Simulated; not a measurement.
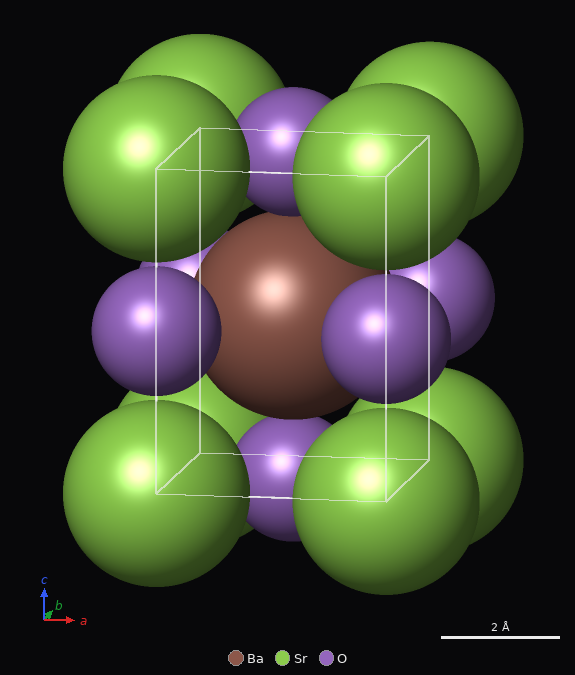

Space-filling model, viewed slightly off an axis. The edges of the conventional unit cell are marked. Cell: a = 3.994 Å, b = 3.994 Å, c = 5.642 Å, α = 90.00°, β = 90.00°, γ = 90.00°.

Describe the crystal.

- This is BaSrO$_{2}$.
- The symmetry is that of P4/mmm (No. 123), on a primitive tetragonal lattice.
- With Z = 1, the cell contains 1 Ba, 1 Sr, 2 O.
- Each Ba has six O in an octahedral arrangement at about 2.8 Å. Sr sits among six O in an octahedral arrangement at about 2.8 Å. O takes two kinds of site: 1c with four Sr and two Ba in an octahedral arrangement (about 2.8 Å to Sr, 2.8 Å to Ba); 1b with four Ba and two Sr in an octahedral arrangement (about 2.8 Å to Ba, 2.8 Å to Sr).

Source of the structure: a structure listed in the Materials Project. Later steps of the study changed the cell or its atoms. It was the input of a calculation with the program.

At this level of theory the cell isn't at rest (stretched, at -7 GPa), so its distances can differ from those at equilibrium, the more so the softer the solid.

Run time: the PBE single point behind this (4 atoms in its input) took 8.5 s of wall time on one thread of Arm Neoverse V2, with a peak memory of 0.39 GiB. The host was shared with other jobs. The program was a development build.
